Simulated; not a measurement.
**A point defect in PtS: densities and their changes**

Supercell: a = 9.88 Å, b = 9.88 Å, c = 14.09 Å, α = 110.54°, β = 110.54°, γ = 90.00°.

The calculation used DFT PBE, scalar-relativistic, plane waves, PAW.

Core electrons are frozen (PAW), so the maps are meaningful between the atoms, not at the nuclei.

### 1. The defect

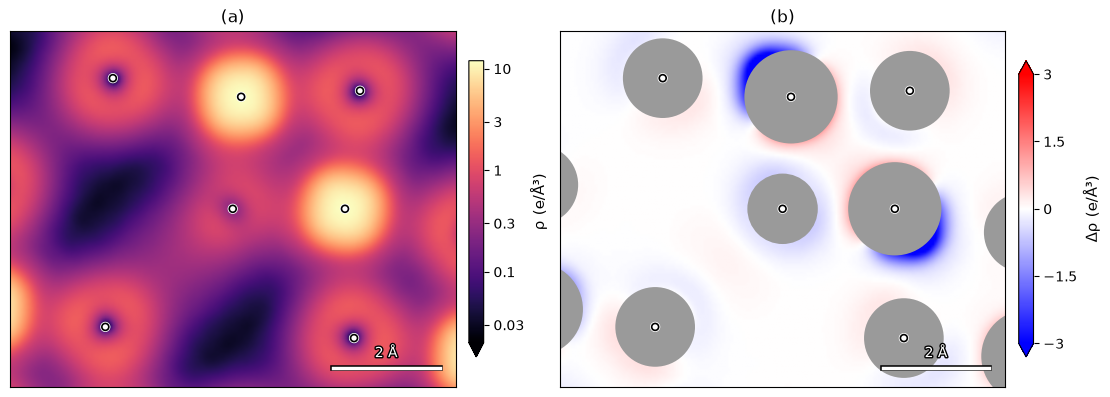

A point defect in PtS, in a 64-site supercell (relaxed): (a) valence pseudo-density and (b) its difference from the perfect crystal, on a plane through the defect site (centre) and two of its neighbours; periodic copies of the defect may show near the edges. Circles mark nuclei; grey discs cover the cores in (b).

Host space group P4_2/mmc; k mesh 1×1×1 (Γ alone, too coarse to place levels well against the band edges), Gaussian smearing of 0.05 eV; spin-polarised. The host cell comes from a database of computed structures, not from a measurement. The defect started at one place with small seeded moments; other sites and spin states weren't tried.

Which defect is it: B on a sulfur site, interstitial Li or interstitial H?

B on a sulfur site: the site holds an atom whose density differs from that of its host twins. Counted by group (filled d shells left out), the cell holds 3 valence electrons fewer than the perfect one, and no moment. The electron count is odd, yet no moment remains: both spins share partly filled bands (by smearing, or filled at some k-points only), which isn't shown to be the ground state.

### 2. States near the Fermi level

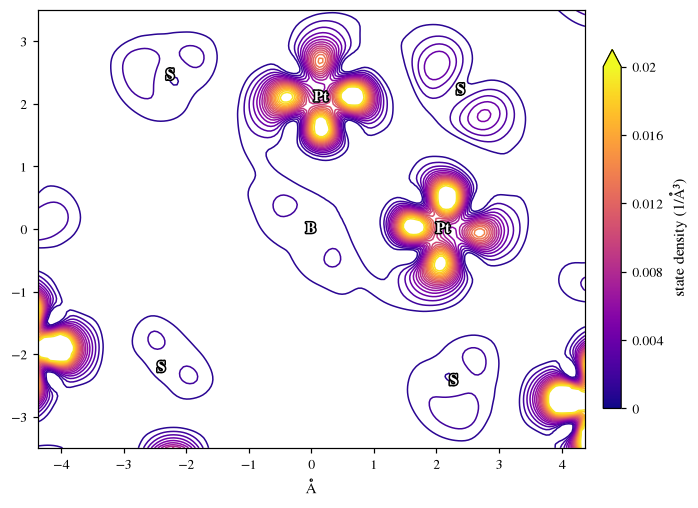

B on a sulfur site in PtS (64-site supercell, relaxed). Density of the Kohn–Sham states between −0.03 and +0.03 eV from the Fermi level, scaled to one electron: a map on a plane through the defect site (centre) and two of its neighbours; periodic copies of the defect may show near the edges.

Describe this state.

The summed density of these states is spread over much of the cell: about 10 % lies on the five atoms within 2.2 Å of the site, out of 64. Shares are sums over atomic cells sized by the Bader volumes. Projected on a minimal set of atomic orbitals, a measure other than the cells, its character is Pt 5d (70 %) and S 3s (25 %). The window holds 2 spin-orbitals, partly filled. The perfect supercell's gap on this k mesh is 0.5 eV (semilocal functionals narrow gaps, and a coarse mesh can miss the band edges). The defect cell has no gap at its Fermi level, and these states belong to a host band.

### 3. Another window

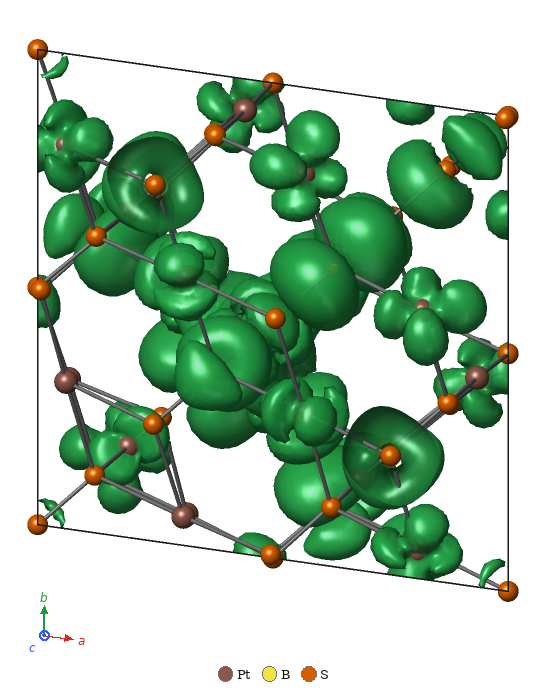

B on a sulfur site in PtS (64-site supercell, relaxed). Density of the Kohn–Sham states between +0.18 and +0.24 eV from the Fermi level, scaled to one electron: green surface at 0.003 1/Å³, in the supercell (defect at the centre) seen along the c axis.

Is this a localised defect state, and where does it sit?

The summed density of these states is partly localised: about 45 % of it stands above the even share that like atoms far from the site hold, and about 35 % lies on the five atoms within 2.2 Å of the site, out of 64. The largest shares are on four Pt atoms 2.1 Å from the site (30 % together) and two S atoms 3.3 Å from the site (15 % together).
Shares are sums over atomic cells sized by the Bader volumes.
Semilocal functionals tend to spread such a state over equivalent atoms; it may sit on fewer of them in truth.
The cell has no gap at its Fermi level, and in so small a cell a shallow state also piles up near the site, so this doesn't show a bound level.
Projected on a minimal set of atomic orbitals, a measure other than the cells, its character is Pt 5d (50 %) and S 3p (40 %).
The window holds 4 spin-orbitals, empty.
The perfect supercell's gap on this k mesh is 0.5 eV (semilocal functionals narrow gaps, and a coarse mesh can miss the band edges).

### 4. Changing the charge

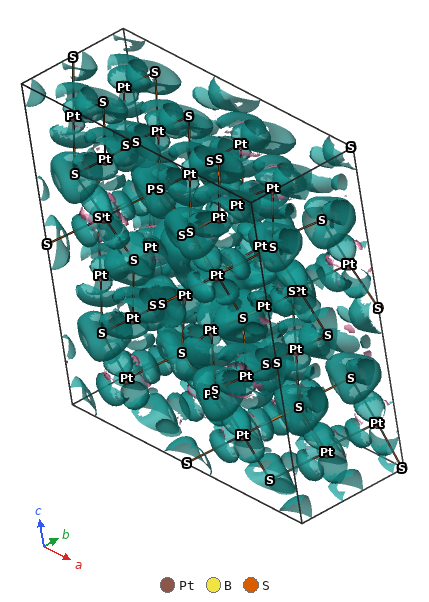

B on a sulfur site in PtS (64-site supercell, charge −1 at the neutral defect's positions). Change of density from the neutral defect, for each electron added, positive where density is gained: teal surfaces at +0.001 and pink ones at −0.001 1/Å³, in the supercell (defect at the centre) seen slightly off an axis (the regions close to the nuclei are left out). Cores are masked to 0.9 Å (Pt), 0.7 Å (B) and 0.7 Å (S).

Host space group P4_2/mmc; k mesh 1×1×1 (Γ alone, too coarse to place levels well against the band edges), Gaussian smearing of 0.05 eV; spin-polarised; the charge is compensated by a uniform background, with no correction for the cell's size. The host cell comes from a database of computed structures, not from a measurement. The defect started at one place with small seeded moments; other sites and spin states weren't tried.

Where does the charge come from or go?

The map is the change of the whole density, so it holds the host's screening as well as the carrier: under 10 % of it stands above the even share that like atoms far from the site hold, and about 10 % lies on the five atoms within 2.2 Å of the site, out of 64. Shares are sums over atomic cells sized by the Bader volumes. Neither charge state keeps a moment in this calculation; in the one with an odd electron count both spins share partly filled bands, which isn't shown to be the ground state. The neutral cell has no gap at its Fermi level: its highest electrons sit in a partly filled band, so moments needn't be whole; PBE's narrow gaps, its spreading of carriers and the small cell can add to this.

Cost: 5 timed runs behind this (inputs of 64 atoms) took 14 s to 5.9 min of wall time each (median 4.3 min), on 8 threads of Arm Neoverse N1. Launch command: `dft run input.yaml --threads 8 --pin off --max-ram 16384MiB --backend cpu --events-out ev --progress --plain --runs-dir out`. The machines were shared, so the times are rough. The program was a development build.
